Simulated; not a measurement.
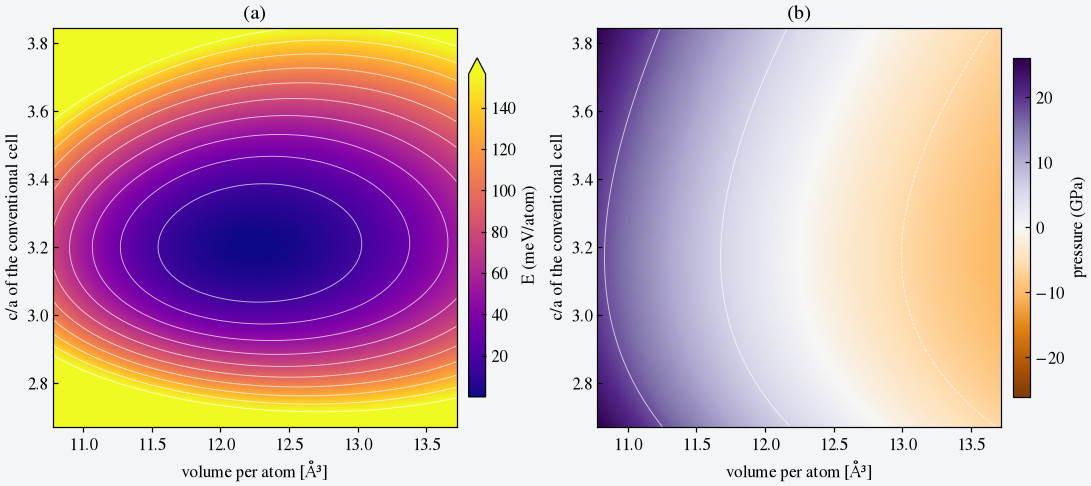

MgO (P6_3mc, No. 186; 8 atoms in the cell). The energy is mapped over volume and the cell's shape. Coordinates scanned: (1) volume per atom; (2) c/a of the conventional cell. Nothing is relaxed (fractional coordinates fixed). Grid: 7 × 7 points. Points are written as (first, second). All energies are given in meV/atom relative to the lowest grid point. Level of theory: DFT PBE, scalar-relativistic, plane waves, PAW. Settings: cutoff 520 eV, k-mesh 9×9×4 in the order of the run's cell vectors, gaussian smearing 0.05 eV, no spin polarisation.

Panel (a) is the energy; panel (b) is the computed pressure, in GPa.

The picture shows a smooth colour map with a few white contour lines, one colour for all values above the top of the scale. Between grid points the surface is interpolated.

**How does the pressure vary over the map, and what is it at the lowest grid point?**

It runs from −10.3 GPa at (13.72 Å³, 3.205) to 26.1 GPa at (10.78 Å³, 2.672). At the lowest grid point, (12.25 Å³, 3.205), it is 0.0 GPa. The pressure is minus the slope of the energy with volume, so it vanishes at the true minimum, which need not be a grid point.

PAW datasets: the set soft_1.

Cost: the run behind this (8 atoms in its input) took 13 min on 2 threads of Arm Neoverse N1. Command: `dft run input.yaml --threads 2 --pin off --max-ram 4096MiB --backend cpu --events-out ev --progress --plain --runs-dir out`. The host was shared, so the time is rough. The program was a development build.
